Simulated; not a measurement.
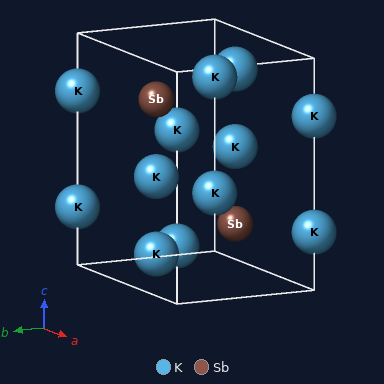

Spheres-only representation of a periodic structure, projected from a general direction. The parallelepiped is the conventional unit cell. Cell: a = 6.025 Å, b = 6.025 Å, c = 10.693 Å, α = 90.00°, β = 90.00°, γ = 120.00°.

Its composition is K3Sb. The space group is P6_3/mmc (No. 194); the lattice is primitive hexagonal. One cell contains 6 K, 2 Sb, 8 atoms in all. Each Sb has eleven K at about 3.5 to 3.9 Å.

Its origin is a structure as deposited in the Crystallography Open Database. Earlier steps of the study may have refined or changed the cell and positions. It went into a calculation with the program.

The PBE single point behind this (16 atoms in its input) needed 5 s of wall time on 4 threads of Arm Neoverse N1, with a peak memory of 0.76 GiB. The host was shared, and the program was a development build.
